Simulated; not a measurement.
System: Cd.

```
Cd
1.0
     3.63864    0.00000    0.00000
     0.00000    3.63864    0.00000
     0.00000    0.00000    3.63864
Cd
2
Cartesian
  0.0000 0.0000 0.0000
  1.8193 1.8193 1.8193
```

Space group Im-3m; a cell that goes back to a database of computed crystals (as listed there, or changed since), not necessarily the ambient phase.

All numbers below come from Kohn-Sham DFT of a periodic cell, PBE, built-in PAW.

Question: What will maps of the valence pseudo-density and electron localisation function show?

Answer: Cd–Cd (3.15 Å): the density is about 0.14 e/Å³ at the midpoint; the ELF is about 0.20 at the midpoint (no localised pair shows between them).

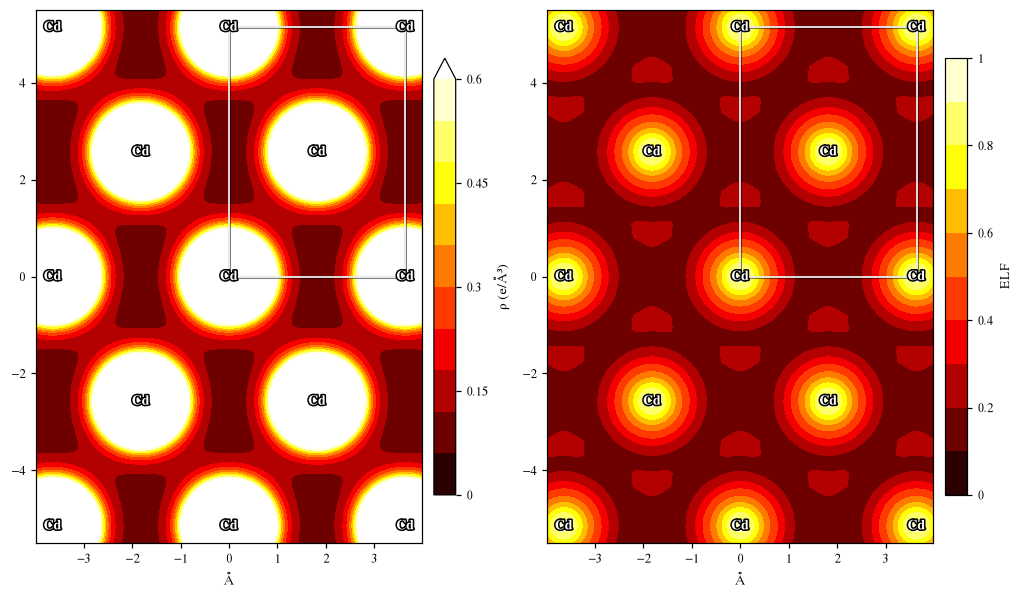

Computed valence pseudo-density and electron localisation function on the (101) plane of the conventional cell, in this order. 

The density is the valence pseudo-density of a PAW calculation; it isn't the true density close to the nuclei.

A run of the PBE single point behind this needed 2.8 s of wall time on one thread of Intel Xeon at 2.3 GHz, with a peak memory of 0.3 GiB. The host was shared, and the program was a development build.
